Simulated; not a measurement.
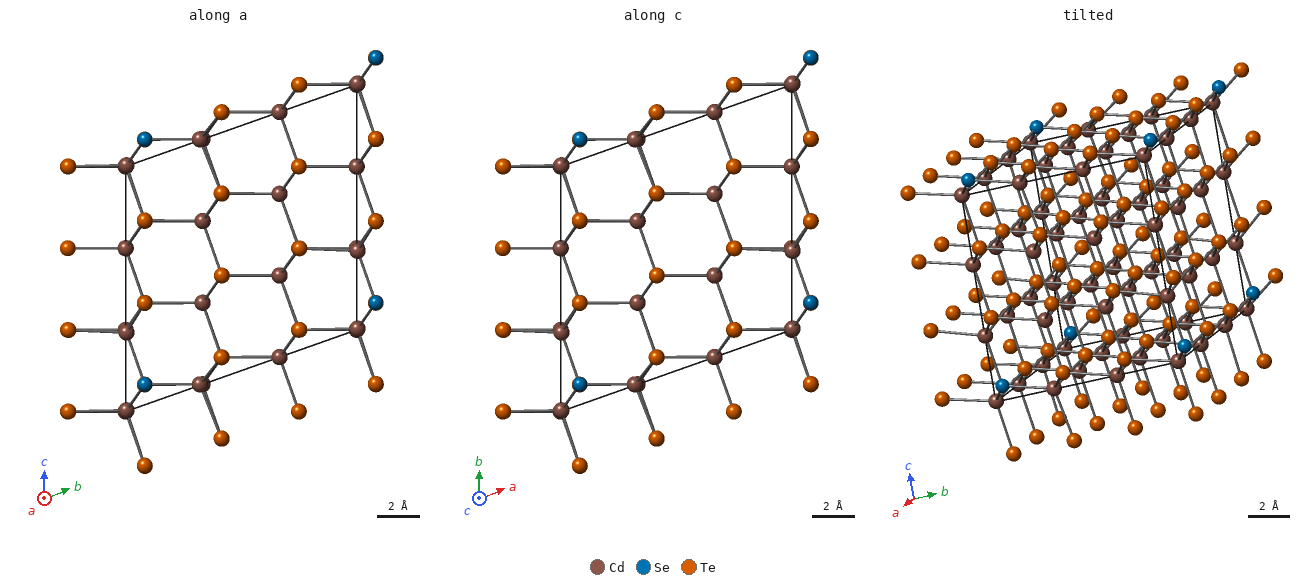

A ball-and-stick rendering, viewed along the a axis, along the c axis and slightly off an axis. The outline marks the simulation cell. A few atoms beyond the faces are included.

The composition is Cd$_{27}$Te$_{26}$Se.

Give the coordination environment of Te.

Each Te has four Cd in a tetrahedral arrangement at about 2.8 Å.

Describe the environment of the Se atoms.

Each Se has four Cd in a tetrahedral arrangement at about 2.6 Å.

What is the topology of the bonding, in broad terms?

The bonds build a three-dimensional framework.

The cell started as a structure as deposited in the Crystallography Open Database, repeated into a supercell with a point defect put in. The atoms were relaxed in a fixed cell with the program, DFT, PBE, plane-wave PAW, scalar-relativistic.

Cost: the run behind this (54 atoms in its input) took 2 min on 4 threads of AMD EPYC 9R45 (Zen 5), with a peak memory of 6.3 GiB. The host was shared with other jobs. The program was a development build.
